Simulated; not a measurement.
The calculation's input:

```
crystal:
  lattice:
    - [4.5667, 0.0, 0.0]
    - [0.0, 4.5667, 0.0]
    - [0.0, 0.0, 4.521033]
  atoms:
    - { symbol: Cs, position: [0.0, 0.0, 0.0] }
    - { symbol: I, position: [0.5, 0.5, 0.5] }
basis:
  ecutwfc: 420
kpoints:
  mp_grid: { grid: [6, 6, 6] }
hamiltonian:
  xc: pbe
scf:
  occupations: { method: gaussian, width: 0.05 }
output:
  forces: true
  stress: true
  eigenvalues: true
  write_density: true
  write_potential: true
  elf: true
  volumetric_format: npy
```

Launched as:

```sh
dft run input.yaml --threads 1 --pin off --max-ram 2560MiB --backend cpu --events-out ev --progress --plain --runs-dir out
```

Below, planes, directions and counts refer to the conventional cell (a = 4.57 Å, b = 4.57 Å, c = 4.52 Å, α = 90.00°, β = 90.00°, γ = 90.00°).

Space group P4/mmm; changed on purpose from its base cell (strain -0.0100 x Voigt [0, 0, 1, 0, 0, 0], atoms carried along).

Computed with DFT PBE, scalar-relativistic, plane waves, PAW.

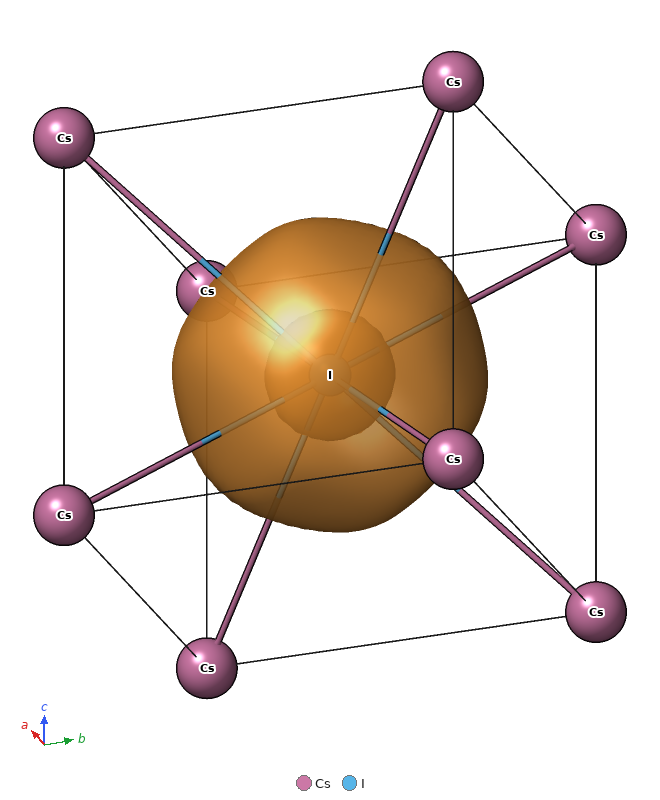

CsI. Isosurface of the ELF at 0.55 (orange), seen at an oblique angle. Core shells and regions of very low density are left out. Sticks mark near contacts.

> Describe the localisation domains.

The ELF exceeds this value in one region wrapped around I (its valence shell), counted in one cell of 2 atoms. Any copies at cell faces, edges or corners count once. Along the contacts the grid gives the following. Cs–I (3.94 Å): the ELF peaks at about 0.80 in the valence shell of I, 1.3 Å from its nucleus, and drops to about 0.05 between the two atoms; a closed-shell, largely ionic contact.

> Metal or insulator at this level of theory?

It is gapped, with a Kohn–Sham gap of 3.9 eV on the k-point mesh, an upper bound to the gap of this method.

Run time: the PBE single point behind this (2 atoms in its input) took 5.1 s (wall time) on one thread of Arm Neoverse V1, with a peak memory of 0.37 GiB. The host was shared, so the time is rough. The program was a development build.
